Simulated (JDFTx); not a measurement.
# Energy of N along an even scaling of the cell

System: N (P6₃/mmc, 4 atoms in the cell).
Method: Kohn-Sham DFT of a periodic cell, PBE, PseudoDojo-SR-PBE-0.5-standard, no spin polarisation (JDFTx 1.7.0 (patched build)).

The 7 runs differ only in the geometry, by an even scaling of the cell at fixed fractional positions. The structure derives from a Materials Project entry.

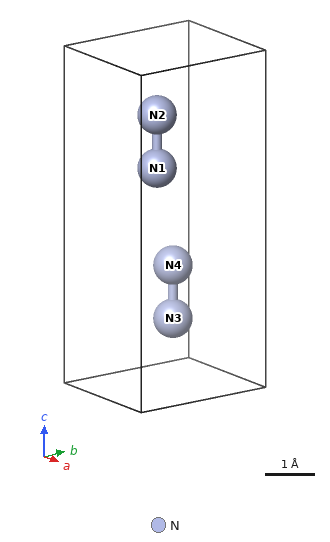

Figure 1. The structure of run 4 (ball-and-stick view of the cell of the calculation, seen slightly off an axis; atoms are numbered from 1 in the order of the input).

### Input of run 4
```
lattice \
    7.8749287096    -3.9374643548     0.0000000000 \
    0.0000000000     6.8198883156     0.0000000000 \
    0.0000000000     0.0000000000    13.2394278621
coords-type Lattice
ion N      0.6666666667     0.3333333333     0.6710699600 1
ion N      0.6666666667     0.3333333333     0.8289300400 1
ion N      0.3333333333     0.6666666667     0.1710699600 1
ion N      0.3333333333     0.6666666667     0.3289300400 1

ion-species pseudo/N.upf
elec-cutoff 42 336
elec-ex-corr gga-PBE
kpoint-folding 7 7 4
elec-smearing Fermi 0.0018374661
elec-n-bands 16
electronic-SCF nIterations 100 energyDiffThreshold 1e-09
electronic-minimize nIterations 30 energyDiffThreshold 1e-7
forces-output-coords Cartesian

dump-name run.$VAR
dump End Ecomponents EigStats BandEigs Kpoints Forces Stress
```

Command:
```bash
jdftx -c 1 -i N.in -o N.out
```

Run 2 differs from it as follows:
```diff
-    7.8749287096    -3.9374643548     0.0000000000 \
-    0.0000000000     6.8198883156     0.0000000000 \
-    0.0000000000     0.0000000000    13.2394278621
+    7.7684977072    -3.8842488536     0.0000000000 \
+    0.0000000000     6.7277163637     0.0000000000 \
+    0.0000000000     0.0000000000    13.0604947403
```

### Results, with one run withheld

| run | volume per atom (Å³) | free energy per atom, from the lowest run given (meV) | pressure (GPa) | gap on the mesh (eV) |
| --- | --- | --- | --- | --- |
| 1 | 24.761 | 17.21 | 3.86 | 7.22 |
| 2 | 25.288 | ? | ? | ? |
| 3 | 25.814 | 1.39 | 1.04 | 7.12 |
| 4 | 26.341 | 0.00 | −0.18 | 7.07 |
| 5 | 26.868 | 2.45 | −1.30 | 7.02 |
| 6 | 27.395 | 8.40 | −2.31 | 6.97 |
| 7 | 27.922 | 17.52 | −3.23 | 6.92 |

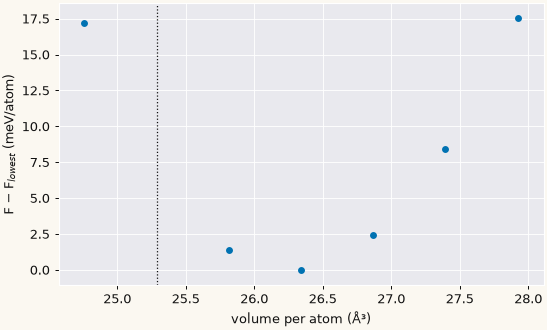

Figure 2. Free energy per atom of the runs given; the dotted line marks run 2.

Fit the runs given and predict run 2.

A cubic polynomial in V^(−2/3) (the Birch–Murnaghan form), fitted to the 6 runs given, misses them by under 0.01 meV per atom. With x = V^(−2/3) − 0.11255 Å⁻², it reads F = 0.30182 − 1084.2 x + 8.5043e+05 x² − 1.1382e+06 x³ (meV per atom). At run 2 it gives 6.98 meV per atom, and the run itself gives 6.98. The slope of the fit gives a pressure −dF/dV of 2.38 GPa there, and the run prints 2.38 GPa. The fit has its minimum at 26.260 Å³ per atom, where V d²F/dV² gives 58.9 GPa. Cell shape and fractional positions are held, so this is the stiffness under even scaling; the relaxed bulk modulus wasn't computed and can be far lower in a crystal of layers, chains or molecules like this one. The gap on the mesh goes, without turning, from 7.22 eV in run 1 to 6.92 eV in run 7; run 2 has 7.17 eV. These are gaps of this functional on this mesh, which can miss the band edges; they aren't the measured gap.

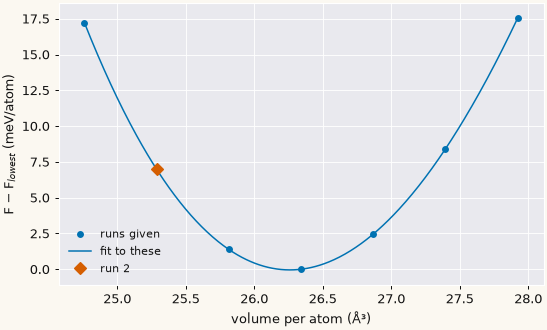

Figure 3. The fit and the withheld run.

### Some lines of the output (run 2)
```
[...]
unit cell volume = 682.597
     Etot =      -39.9017533262929547
	HOMO-LUMO gap: +0.263494
	Optical gap  : +0.274444 at state 18 ( [ +0.142857 +0.428571 +0.000000 ] spin 0 )
```

Run times: 7 timed runs behind this (PBE equation of state; inputs of 4 atoms) took 3.6 to 4.1 min of wall time each (median 3.8 min), on one thread of Arm Neoverse V1. The hosts were shared with other jobs.
